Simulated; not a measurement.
System: SrLaGaO$_{4}$.

Space group I4mm. The cell comes from a database of computed structures, not from a measurement.

```xyz
14
Lattice="3.8999 0.0000 0.0000 0.0000 3.8999 0.0000 0.0000 0.0000 12.5902" Properties=species:S:1:pos:R:3 pbc="T T T"
Sr    1.9499    1.9499    1.7848
Sr    0.0000    0.0000    8.0799
La    0.0000    0.0000    4.5063
La    1.9499    1.9499   10.8014
Ga    0.0000    0.0000    0.0578
Ga    1.9499    1.9499    6.3529
O     0.0000    1.9499    6.2310
O     1.9499    0.0000   12.5261
O     1.9499    0.0000    6.2310
O     0.0000    1.9499   12.5261
O     1.9499    1.9499    4.2187
O     0.0000    0.0000   10.5138
O     0.0000    0.0000    2.1507
O     1.9499    1.9499    8.4458
```

The calculation used DFT PBE, scalar-relativistic, plane waves, PAW.

> What makes up the frontier states of this crystal?

It is gapped, with a Kohn–Sham gap of 3.3 eV at the computed k-points.
- The top of the valence band: O 2p (95 %) by Löwdin projection on a minimal orbital set; in space O about 90 %, La little, Sr little and Ga little.
- The bottom of the conduction band: La 5d (50 %) and La 4f (40 %) (semilocal functionals place f levels too near the Fermi level) by Löwdin projection on a minimal orbital set; in space La about 65 %, O about 30 %, Sr little and Ga little. The two measures disagree here: the projection uses a minimal set of atomic orbitals, while the spatial cells share out diffuse density by volume.

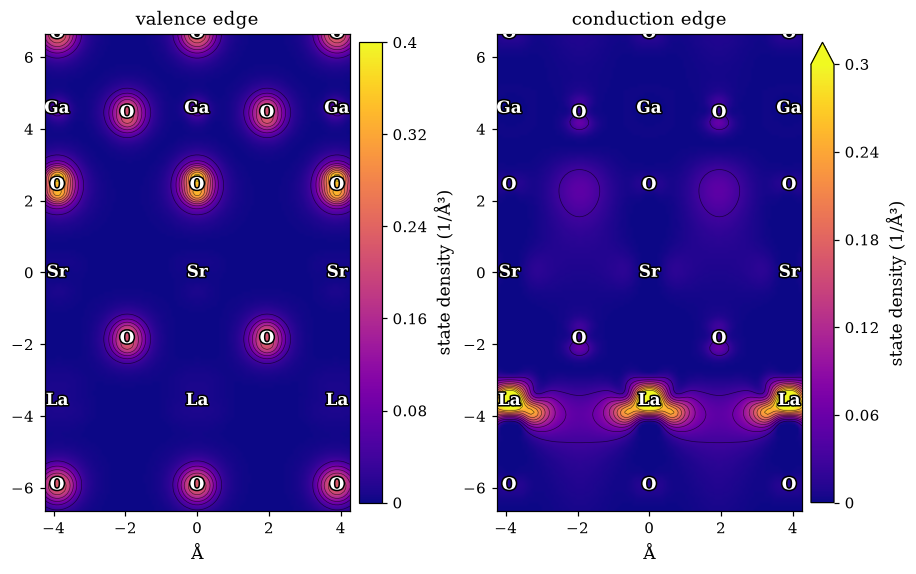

Computed densities of these states (windows −0.6 to 0.0 eV and +3.3 to +3.9 eV about the valence-band maximum) on the (010) plane of the conventional cell.

In a PAW calculation such maps are meaningful between the atoms, not at the nuclei.

Of two timed runs behind this (inputs of 7 atoms), the shorter took 11 s of wall time and the longer 39 s, on 2 threads of Arm Neoverse V1. Launch command: `dft run input.yaml --threads 2 --pin off --max-ram 4096MiB --backend cpu --events-out ev --progress --plain --runs-dir out`. The hosts were shared with other jobs. The program was a development build.
